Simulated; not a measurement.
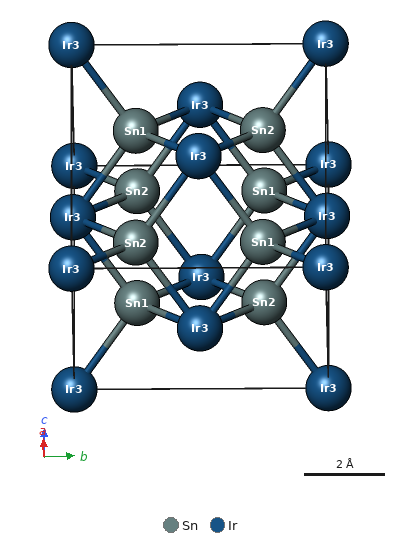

The input geometry (ball-and-stick view of the cell 4 times as large as that of the calculation, set on its symmetry axes, seen at an oblique angle; atoms are numbered from 1 in the order of the input). Near neighbours in the crystal (not all of them lie inside the picture): Sn has 4 Ir at 2.79 Å; Ir has 8 Sn at 2.79 Å.

**Run report: Sn2Ir, phonon calculation (part 1 of 2)**

The run: phonon calculation of Sn2Ir (3 atoms in the cell). Method and program: DFT PBE, scalar-relativistic, plane waves, PAW, no spin polarisation.

The structure derives from an entry of the Crystallography Open Database. It belongs to a series of runs on one base structure; here: electron-phonon coupling, resistivity and closed forms of Tc. Figures and captions count atoms from 1; the log counts them from 0 in places.

## Output
```
Engine: dft, x86_64-unknown-linux-gnu
Pseudopotentials: kind: paw
Pseudopotential: Sn, paw, valence charge 14, recommended cutoff 420 eV (normal), Sn.paw
Pseudopotential: Ir, paw, valence charge 17, recommended cutoff 420 eV (normal), Ir.paw
Functional definition: PBE
  parameter kappa = 0.804
  parameter beta = 0.06672455060314922
  exchange = pbe_x(kappa = kappa, mu = beta*pi^2/3)
  correlation = pbe_c(beta = beta)
Crystal: 24 atoms, lattice volume = 532.765 Å³
Basis set: ecut = 420 eV, 10417 PW (Γ), exchange–correlation on 128×128×128 points (8 copies of the dense FFT grid, shifted against one another)
Bands: 216, of which v1, the nominal top of the filled ones, is band 180 counted from 1 (179 counted from 0)
Symmetry: 384 space group operations
k-points: 10 of 125
Non-local potential: Sn, projectors of the file, l = 0: 2, l = 1: 2, l = 2: 2, l = 3: 2
Non-local potential: Ir, projectors of the file, l = 0: 3, l = 1: 2, l = 2: 2, l = 3: 1
PAW form: soft (Blöchl's): semilocal exchange-correlation on the pseudo side does not see the compensation charge
PAW one-centre angular grid: Sn, 590 points (default); XC on 64 Gauss nodes
PAW one-centre angular grid: Ir, 590 points (default); XC on 64 Gauss nodes
Initial density: handed on by an earlier stage of this run
Initial wavefunctions: those handed on with the density
Functional: x = pbe(κ = 0.804, μ = 0.2195149727645171), c = pbe(β = 0.06672455060314922)
SCF iter   1: F=—  HF=-191876.335758 eV  |F-HF|=—  |Δ(HF+E_count)|=         —  Δρ=3.76e-8  dr2=4.53e-12  ethr=1.00e-12  ⟨swp⟩=3.0  Hψ=5445  notcnv=0  defer=9
preconditioner: auto → LDOS  [metal: Δε(μ)=0.033 eV  Ē_g=16.704 eV  σ=0.200 eV  W_gap=0.14  n_scr=168 (ndim 8)  ℏωp=27.7 eV  f_vac=0.039  D(μ)=11.24/eV (n_scr^D=64)  β→1.0]
SCF iter   2: F=-191876.335758 eV  HF=-191876.335758 eV  |F-HF|=5.82e-11  |Δ(HF+E_count)|=  5.82e-11  S|Δr|=    0.00e0  Δρ=1.53e-8  dr2=1.04e-12  ethr=1.00e-12  ⟨swp⟩=6.6  Hψ=6534  notcnv=0
SCF 1 converged in 2 iterations: F = -191876.335758 eV  dr2 = 1.04e-12
  greatest PAW one-centre occupation: 1.000 electrons in one spin orbital (limit 2), on the Ir atom at site 23 (counted from 0), in its partial waves of l = 0
phonons: the bands overlap, so this run is a metal and interpolates without the dipole-dipole term. If the crystal is really an insulator or semiconductor, its LO-TO splitting is missing
Symmetry: 8 space group operations
k-points: 18 of 125 (time reversal used)
iter 1 solved again at ethr=3.21e-9 eV; its pass at ethr=3.10e-3 eV (dr2=1.16e-5 eV) is discarded
SCF iter   1: F=—  HF=-191876.335746 eV  |F-HF|=—  |Δ(HF+E_count)|=         —  Δρ=6.64e-5  dr2=2.44e-5  ethr=3.21e-9  ⟨swp⟩=3.2  Hψ=17185  notcnv=0  defer=18
preconditioner: auto → LDOS  [metal: Δε(μ)=0.032 eV  Ē_g=16.704 eV  σ=0.200 eV  W_gap=0.14  n_scr=168 (ndim 8)  ℏωp=27.7 eV  f_vac=0.040  D(μ)=11.24/eV (n_scr^D=64)  β→1.0]
SCF iter   2: F=—  HF=-191876.335737 eV  |F-HF|=—  |Δ(HF+E_count)|=   9.54e-6  S|Δr|=    0.00e0  Δρ=2.83e-5  dr2=8.18e-6  ethr=3.21e-9  ⟨swp⟩=2.1  Hψ=6715  notcnv=0  defer=18
SCF iter   3: F=—  HF=-191876.335735 eV  |F-HF|=—  |Δ(HF+E_count)|=   1.80e-6  S|Δr|=    0.00e0  Δρ=8.86e-6  dr2=8.02e-7  ethr=2.27e-9  ⟨swp⟩=2.0  Hψ=6510  notcnv=0  defer=18
SCF iter   4: F=—  HF=-191876.335735 eV  |F-HF|=—  |Δ(HF+E_count)|=   2.24e-7  S|Δr|=    0.00e0  Δρ=1.53e-6  dr2=2.31e-8  ethr=2.23e-10  ⟨swp⟩=2.0  Hψ=6273  notcnv=0  defer=18
SCF iter   5: F=—  HF=-191876.335735 eV  |F-HF|=—  |Δ(HF+E_count)|=   2.85e-9  S|Δr|=    0.00e0  Δρ=4.39e-7  dr2=1.44e-9  ethr=6.42e-12  ⟨swp⟩=2.6  Hψ=7019  notcnv=0  defer=18
SCF iter   6: F=—  HF=-191876.335735 eV  |F-HF|=—  |Δ(HF+E_count)|=  2.33e-10  S|Δr|=    0.00e0  Δρ=1.20e-7  dr2=3.56e-11  ethr=1.00e-12  ⟨swp⟩=2.6  Hψ=6304  notcnv=0  defer=18
SCF iter   7: F=-191876.335735 eV  HF=-191876.335735 eV  |F-HF|=0.00e0  |Δ(HF+E_count)|=  2.91e-11  S|Δr|=    0.00e0  Δρ=2.38e-8  dr2=2.30e-12  ethr=1.00e-12  ⟨swp⟩=6.0  Hψ=15998  notcnv=0
SCF 2 converged in 7 iterations: F = -191876.335735 eV  dr2 = 2.30e-12
  greatest PAW one-centre occupation: 1.000 electrons in one spin orbital (limit 2), on the Ir atom at site 2 (counted from 0), in its partial waves of l = 0
Symmetry: 4 space group operations
k-points: 27 of 125 (time reversal used)
iter 1 solved again at ethr=2.21e-9 eV; its pass at ethr=3.10e-3 eV (dr2=7.97e-6 eV) is discarded
SCF iter   1: F=—  HF=-191876.335743 eV  |F-HF|=—  |Δ(HF+E_count)|=         —  Δρ=4.55e-5  dr2=8.23e-6  ethr=2.21e-9  ⟨swp⟩=3.0  Hψ=24291  notcnv=0  defer=27
preconditioner: auto → LDOS  [metal: Δε(μ)=0.031 eV  Ē_g=16.704 eV  σ=0.200 eV  W_gap=0.13  n_scr=168 (ndim 8)  ℏωp=27.7 eV  f_vac=0.040  D(μ)=11.24/eV (n_scr^D=64)  β→1.0]
SCF iter   2: F=—  HF=-191876.335738 eV  |F-HF|=—  |Δ(HF+E_count)|=   5.66e-6  S|Δr|=    0.00e0  Δρ=2.62e-5  dr2=5.64e-6  ethr=2.21e-9  ⟨swp⟩=2.0  Hψ=9843  notcnv=0  defer=27
SCF iter   3: F=—  HF=-191876.335736 eV  |F-HF|=—  |Δ(HF+E_count)|=   1.89e-6  S|Δr|=    0.00e0  Δρ=4.60e-6  dr2=1.43e-7  ethr=1.57e-9  ⟨swp⟩=2.0  Hψ=9811  notcnv=0  defer=27
SCF iter   4: F=—  HF=-191876.335736 eV  |F-HF|=—  |Δ(HF+E_count)|=   2.54e-8  S|Δr|=    0.00e0  Δρ=1.01e-6  dr2=6.83e-9  ethr=3.96e-11  ⟨swp⟩=2.0  Hψ=9843  notcnv=0  defer=27
SCF iter   5: F=—  HF=-191876.335736 eV  |F-HF|=—  |Δ(HF+E_count)|=  2.91e-10  S|Δr|=    0.00e0  Δρ=3.34e-7  dr2=5.52e-10  ethr=1.90e-12  ⟨swp⟩=2.0  Hψ=9185  notcnv=0  defer=27
SCF iter   6: F=—  HF=-191876.335736 eV  |F-HF|=—  |Δ(HF+E_count)|=    0.00e0  S|Δr|=    0.00e0  Δρ=7.93e-8  dr2=2.81e-11  ethr=1.00e-12  ⟨swp⟩=1.0  Hψ=5158  notcnv=0  defer=27
SCF iter   7: F=-191876.335736 eV  HF=-191876.335736 eV  |F-HF|=0.00e0  |Δ(HF+E_count)|=  5.82e-11  S|Δr|=    0.00e0  Δρ=1.77e-8  dr2=9.13e-13  ethr=1.00e-12  ⟨swp⟩=6.0  Hψ=24159  notcnv=0
SCF 3 converged in 7 iterations: F = -191876.335736 eV  dr2 = 9.13e-13
  greatest PAW one-centre occupation: 1.000 electrons in one spin orbital (limit 2), on the Ir atom at site 8 (counted from 0), in its partial waves of l = 0
Crystal: 3 atoms, lattice volume = 66.596 Å³
Basis set: ecut = 420 eV, 1291 PW (Γ), exchange–correlation on 64×64×64 points (8 copies of the dense FFT grid, shifted against one another)
Bands: 27, of which v1, the nominal top of the filled ones, is band 23 counted from 1 (22 counted from 0)
Symmetry: 48 space group operations
k-points: 47 of 1000
Initial density: superposition of atomic densities (neutral atoms: chi_scale 0, normalization atom), corrected by the library's trained network
Initial wavefunctions: pseudopotential atomic-orbital guess
SCF iter   1: F=—  HF=-23984.543186 eV  |F-HF|=—  |Δ(HF+E_count)|=         —  Δρ=3.77e-3  dr2=1.43e-2  ethr=1.77e-3  ⟨swp⟩=5.6  Hψ=5176  notcnv=0
preconditioner: auto → LDOS  [metal: Δε(μ)=0.085 eV  Ē_g=16.786 eV  σ=0.200 eV  W_gap=0.34  n_scr=14 (ndim 8)  ℏωp=27.7 eV  f_vac=0.041  D(μ)=1.39/eV (n_scr^D=8)  β→1.0]
SCF iter   2: F=—  HF=-23984.543141 eV  |F-HF|=—  |Δ(HF+E_count)|=   4.56e-5  S|Δr|=    0.00e0  Δρ=2.69e-3  dr2=6.59e-3  ethr=3.17e-5  ⟨swp⟩=2.0  Hψ=2033  notcnv=0
SCF iter   3: F=—  HF=-23984.541957 eV  |F-HF|=—  |Δ(HF+E_count)|=   1.18e-3  S|Δr|=    0.00e0  Δρ=2.84e-4  dr2=6.82e-5  ethr=1.46e-5  ⟨swp⟩=2.0  Hψ=1529  notcnv=0
SCF iter   4: F=—  HF=-23984.541972 eV  |F-HF|=—  |Δ(HF+E_count)|=   1.42e-5  S|Δr|=    0.00e0  Δρ=3.18e-5  dr2=6.66e-7  ethr=1.52e-7  ⟨swp⟩=2.0  Hψ=1668  notcnv=0
SCF iter   5: F=—  HF=-23984.541970 eV  |F-HF|=—  |Δ(HF+E_count)|=   1.73e-6  S|Δr|=    0.00e0  Δρ=1.15e-5  dr2=9.78e-8  ethr=1.48e-9  ⟨swp⟩=2.6  Hψ=2247  notcnv=0
SCF iter   6: F=—  HF=-23984.541970 eV  |F-HF|=—  |Δ(HF+E_count)|=   2.08e-8  S|Δr|=    0.00e0  Δρ=2.57e-6  dr2=3.10e-9  ethr=2.17e-10  ⟨swp⟩=2.0  Hψ=2123  notcnv=0
SCF iter   7: F=-23984.541970 eV  HF=-23984.541970 eV  |F-HF|=3.27e-11  |Δ(HF+E_count)|=  1.24e-10  S|Δr|=    0.00e0  Δρ=3.06e-7  dr2=6.14e-11  ethr=1.00e-12  ⟨swp⟩=2.1  Hψ=4474  notcnv=0
SCF 4 converged in 7 iterations: F = -23984.541970 eV  dr2 = 6.14e-11
NSCF: frozen V_eff on 47 k-points
NSCF: frozen V_eff on 29 k-points
NSCF: frozen V_eff on 256 k-points
SCF converged after 2 iterations
Stability not checked: this state was not tested for a lower state beside it, because cold or Methfessel-Paxton smearing, or corrected tetrahedra, fill the levels in a way that the test cannot read (fill_not_monotonic; see scf.lower_state_search)
Free energy (F): -191876.335758 eV
Harris-Foulkes:  -191876.335758 eV  (|F-HF|=5.82e-11)
Internal energy: -191876.326372 eV  (E = F + TS)
E sigma→0 (E₀):  -191876.333412 eV
Entropy (-TS):   -0.009386 eV (-0.391 meV/atom)
Fermi energy:    13.955635 eV
--- Per-component energies (eV) ---
  E_band       = -2685.623643
  E_kinetic    = 7998.697485
  E_local      = -26929.039042  (includes V_loc(G=0)·N_el)
  E_nonlocal   = 82.468677
  E_hartree    = 13857.227806
  E_xc         = -8259.027755
  E_vxc        = -3934.518669  (∫ρ·V_xc dr)
  E_paw        = -140018.398903  (= ΣΔE_a)
  E_vpaw       = -7617.688357  (= ΣTr[D̂ρ^β])
  E_aug_tail   = 0.000421  (compensation charges beyond the density's cutoff)
  E_ewald      = -38608.255062
  E_smearing   = -0.009386  (= −TS)
  E_closure    = 0.000000  (closes the sum)
  Σ components = -191876.335758   (vs F -191876.335758, Δ=0.00e0)
--- Forces (eV/Å), atoms counted from 1 ---
  atom   1  Sn     0.00000000    -0.00000000     0.00000000
  atom   2  Sn    -0.00000000     0.00000000    -0.00000000
  atom   3  Ir     0.00000000    -0.00000000    -0.00000000
  atom   4  Sn    -0.00000000    -0.00000000     0.00000000
  atom   5  Sn    -0.00000000     0.00000000     0.00000000
  atom   6  Ir     0.00000000    -0.00000000     0.00000000
  atom   7  Sn    -0.00000000    -0.00000000    -0.00000000
  atom   8  Sn     0.00000000     0.00000000    -0.00000000
  atom   9  Ir     0.00000000    -0.00000000    -0.00000000
  atom  10  Sn    -0.00000000     0.00000000    -0.00000000
  atom  11  Sn     0.00000000     0.00000000     0.00000000
  atom  12  Ir     0.00000000    -0.00000000     0.00000000
  atom  13  Sn    -0.00000000     0.00000000     0.00000000
  atom  14  Sn     0.00000000     0.00000000     0.00000000
  atom  15  Ir     0.00000000    -0.00000000    -0.00000000
  atom  16  Sn    -0.00000000     0.00000000     0.00000000
  atom  17  Sn     0.00000000     0.00000000    -0.00000000
  atom  18  Ir     0.00000000    -0.00000000    -0.00000000
  atom  19  Sn    -0.00000000     0.00000000    -0.00000000
  atom  20  Sn     0.00000000     0.00000000     0.00000000
  atom  21  Ir     0.00000000    -0.00000000    -0.00000000
  atom  22  Sn    -0.00000000    -0.00000000    -0.00000000
  atom  23  Sn     0.00000000     0.00000000    -0.00000000
  atom  24  Ir     0.00000000    -0.00000000    -0.00000000
  max |Σ_I F_I| component: 6.79e-18 eV/Å
--- Band table (eV; the first three rows and the last of 10) ---
  k-point 0: bands = ["-77.4674", "-77.4674", "-77.4674", "-77.4674", "-77.4674", "-77.4674", "-77.4674", "-77.4674", "-34.4017", "-34.4017", "-34.4017", "-34.4016", "-34.4016", "-34.4016", "-34.4016", "-34.4007", "-34.4007", "-34.4007", "-34.4007", "-34.4007", "-34.4007", "-34.4006", "-34.4006", "-34.4006", "-34.4006", "-34.4006", "-34.4006", "-34.4006", "-34.4006", "-34.4005", "-34.4005", "-34.4005", "-7.5210", "-7.5210", "-7.5035", "-7.5035", "-7.5035", "-7.4505", "-7.4505", "-7.4505",
      "-7.4182", "-7.4182", "-7.4182", "-7.4037", "-7.4037", "-7.4037", "-7.3663", "-7.3663", "-7.3663", "-7.3663", "-7.3524", "-7.3524", "-7.3524", "-7.3524", "-7.3524", "-7.3524", "-7.3524", "-7.3524", "-7.3481", "-7.3481", "-7.3481", "-7.3481", "-7.3481", "-7.3481", "-7.3480", "-7.3480", "-7.3480", "-7.3480", "-7.3480", "-7.3480", "-7.3480", "-7.3480", "-7.3461", "-7.3461", "-7.3461", "-7.3461", "-7.3461", "-7.3461", "-7.3461", "-7.3461",
      "-7.3443", "-7.3443", "-7.3443", "-7.3443", "-7.3408", "-7.3408", "-7.3408", "-7.3408", "-7.3408", "-7.3408", "-7.3379", "-7.3379", "-7.3379", "-7.3379", "-7.3379", "-7.3379", "-7.3379", "-7.3379", "-7.3023", "-7.3023", "-7.3023", "-7.2803", "-7.2803", "-7.2803", "-7.2695", "-7.2695", "-7.2695", "-7.1685", "-7.1685", "-7.1685", "-7.1640", "-7.1640", "2.7731", "5.0585", "5.0585", "5.0585", "5.0585", "5.9201", "5.9201", "5.9201",
      "6.0036", "6.0036", "6.0036", "6.0036", "7.2044", "7.2044", "7.2044", "7.8474", "7.8474", "7.8474", "9.8096", "9.8096", "9.8096", "10.3905", "10.3905", "10.3905", "10.3905", "10.3905", "10.3905", "10.3905", "10.3905", "11.1957", "11.1957", "11.1957", "11.1957", "11.1957", "11.1957", "11.2039", "11.2039", "11.2039", "11.2039", "11.5645", "11.6285", "11.6285", "11.6285", "11.6285", "11.6285", "11.6285", "11.8981", "11.8981",
      "11.8981", "11.9552", "11.9552", "12.0357", "12.0357", "12.0357", "12.0357", "12.0357", "12.0357", "12.0357", "12.0357", "12.1282", "12.1282", "12.1282", "13.9428", "13.9428", "13.9428", "13.9428", "13.9428", "13.9428", "13.9428", "13.9428", "15.1043", "15.1043", "15.1043", "15.2525", "15.2525", "15.2525", "15.2525", "16.2983", "16.2983", "16.2983", "16.2983", "17.2878", "17.2878", "17.2878", "17.4502", "17.4502", "17.4502", "17.7316",
      "17.7316", "17.7316", "17.9830", "17.9830", "17.9830", "17.9830", "17.9830", "17.9830", "17.9830", "17.9830", "18.5386", "18.5386", "18.5386", "19.5662", "21.8325", "21.8325"]
```

Cost: the PBE phonon run behind this needed 4.6 min on 8 threads of Intel Xeon at 2.5 GHz (Skylake/Cascade Lake), with a peak memory of 5.5 GiB. The command was `dft run input.yaml --threads 8 --pin off --max-ram 15360MiB --backend cpu --events-out ev --progress --plain --runs-dir out`. The host was shared with other jobs. The program was a development build.
